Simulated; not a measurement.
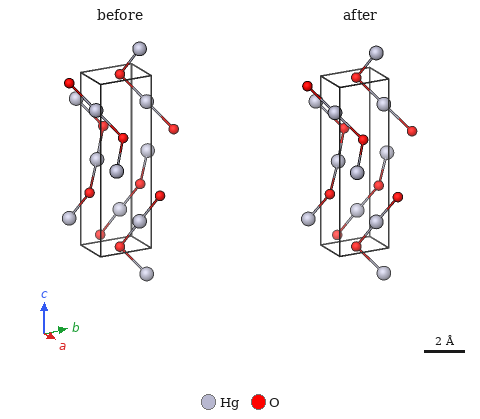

The structure of crystalline HgO (set up in P3_121) before (left) and after (right) a relaxation, at one scale.

The picture is a ball-and-stick view of the cell of the calculation, seen slightly off an axis.

Case: relaxed at 6 GPa.

Method: DFT PBE, scalar-relativistic, plane waves, PAW. Set-up: plane-wave cutoff 420 eV; k-point mesh 9 × 9 × 4; occupations fixed; target pressure 6 GPa; no spin polarisation; cell and atoms relaxed; force threshold 0.001 eV/Å; at most 60 steps.

Q: Describe what moved and what it gained.

A: The largest moves relative to the cell, 0.12 Å, are those of O atoms. By element the largest moves are O 0.12 Å, Hg 0.09 Å. Cell: a = b 3.675 → 3.545 Å (−3.5 %), c 8.850 → 8.671 Å (−2.0 %). Volume −8.8 %. Near-neighbour distances that change, for instance: Hg–O 2.043 → 2.059 Å. The space group stays P3_121 (No. 152). After 8 accepted moves (11 points after the start) the energy has risen by 35.6 meV per atom. With the target pressure of 6 GPa, the enthalpy E + pV changes by −21.5 meV per atom. The pressure goes from 1.99 to 6.00 GPa. At 3 points the geometry stayed and the basis and grid were re-selected for the new cell (energy shift of 2.5 meV per atom at most each time).

The PBE cell relaxation behind this (6 atoms in its input) took 95 s of wall time on 2 threads (processor not recorded). The program was a development build.
